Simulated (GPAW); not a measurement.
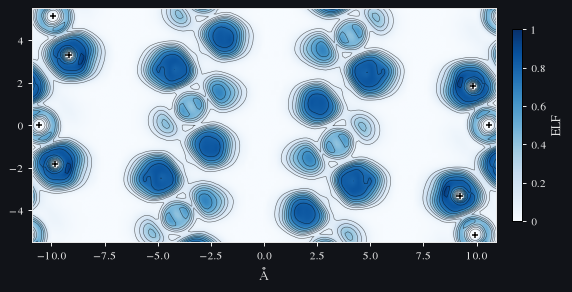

The ELF on a plane through atoms (crosses mark nuclei in the plane).

Theory: Kohn-Sham DFT of a periodic cell, PBE, GPAW PAW data sets (gpaw-data 1.2.1) (GPAW 26.7.0).

Candidates:
A. TiO$_{2}$, a = 2.99 Å, b = 2.99 Å, c = 20.94 Å, α = 90.00°, β = 90.00°, γ = 120.00°. Space group R-3m; a cell that goes back to a database of computed crystals (as listed there, or changed since), not necessarily the ambient phase.
B. SnPt, a = 4.10 Å, b = 4.10 Å, c = 5.44 Å, α = 90.00°, β = 90.00°, γ = 120.00°. Space group P6₃/mmc; computed pressure about 7 GPa in this cell.
C. HgBr, a = 4.66 Å, b = 4.66 Å, c = 11.12 Å, α = 90.00°, β = 90.00°, γ = 90.00°. Space group I4/mmm; computed pressure about 3 GPa in this cell.

Which candidate gave the map?

Answer. Candidate A: TiO$_{2}$ on the (111) plane of the conventional cell, which holds Ti and O. Ti–O (1.98 Å): the ELF peaks at about 0.85 in the valence shell of O, 0.6 Å from its nucleus, and drops to about 0.25 between the two atoms (no localised pair shows between them).

Time and hardware: 3 timed runs behind this (PBE single point; inputs of 3 to 4 atoms) took 71 s to 12 min of wall time each, on one thread of various Arm Neoverse and Intel Xeon processors. The hosts were shared, so the times are rough.
